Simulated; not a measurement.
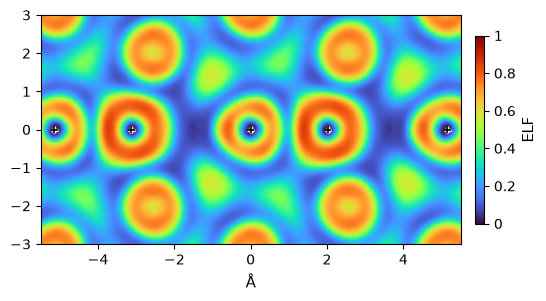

The ELF on a plane through atoms (crosses mark nuclei in the plane).

These are results of an electronic-structure code, Kohn-Sham DFT of a periodic cell, LDA, built-in PAW, not measurements.

Candidates:
A. CoO, a = 3.26 Å, b = 3.26 Å, c = 5.33 Å, α = 90.00°, β = 90.00°, γ = 120.00°. Space group P6₃mc; a cell that goes back to a database of computed crystals (as listed there, or changed since), not necessarily the ambient phase; computed pressure about −23 GPa in this cell; the program warned that a starting moment wasn't kept; spin-polarised.
B. TaN, a = 5.15 Å, b = 5.15 Å, c = 2.87 Å, α = 90.00°, β = 90.00°, γ = 120.00°. Space group P-62m.

### Which system is this?

Candidate B: TaN on the (011) plane of the conventional cell, which holds Ta and N. Ta–N (2.03 Å): the ELF peaks at about 0.85 in the valence shell of N, 0.6 Å from its nucleus, and is about 0.30 at the midpoint.

Wall times: LDA single point (4 atoms), 28 s on 2 threads of Arm Neoverse V1; LDA cell relaxation (6 atoms), 66 s on 2 threads of Arm Neoverse N1. This isn't a like-for-like benchmark. The hosts were shared, so the times are rough. The program was a development build.
